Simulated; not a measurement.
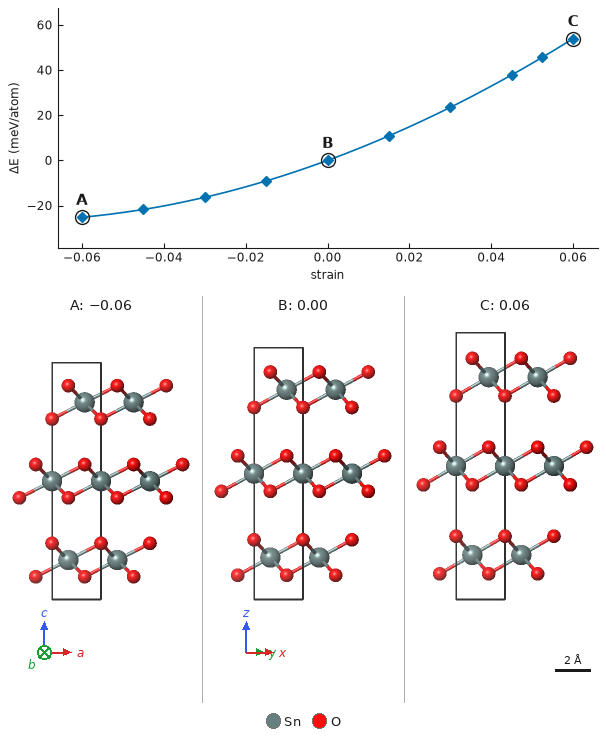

Energy scan for crystalline SnO2 (R-3m), in which the cell is strained along z alone, with the atoms kept at their fractional coordinates. x, y and z are the Cartesian axes of the input. The lettered frames are marked on the plot. The picture is a ball-and-stick view of the conventional cell (3 times the calculation's cell), repeated 2 × 2 × 1 with one cell outlined, seen along the b axis. Lengths and directions refer to the drawn axes.

Method: DFT LDA, scalar-relativistic, plane waves, PAW. Settings: plane-wave cutoff 420 eV; k-point mesh 12 × 12 × 12; occupations gaussian; smearing width 0.05 eV; no spin polarisation. Energies (free energies at the smearing named) are counted from the cell as listed in its source, which wasn't relaxed.

### Read off the main features of the energy profile.

Of the computed points the lowest is at the strain −0.06, −25.2 meV/atom. The energy is still falling at the end of the range, so the minimum along this coordinate lies there or beyond. The unrelaxed reference is under a pressure of −9.1 GPa, which tilts the curve. The distortion keeps the space group R-3m. At the strain −0.06 the cell of the drawing goes c 14.402 → 13.538 Å.

Limits of the set-up: without a dispersion correction the spacing of layers or molecules that only dispersion holds together is unreliable.

Run times: 10 of the runs behind this (LDA single point; inputs of 3 atoms) took 15 to 22 s of wall time each (median 17 s), on one thread of Intel Xeon at 2.5 GHz (Skylake/Cascade Lake). Launch command: `dft run input.yaml --threads 1 --pin off --max-ram 2560MiB --backend cpu --events-out ev --progress --plain --runs-dir out`. The hosts were shared, so the times are rough. The program was a development build.
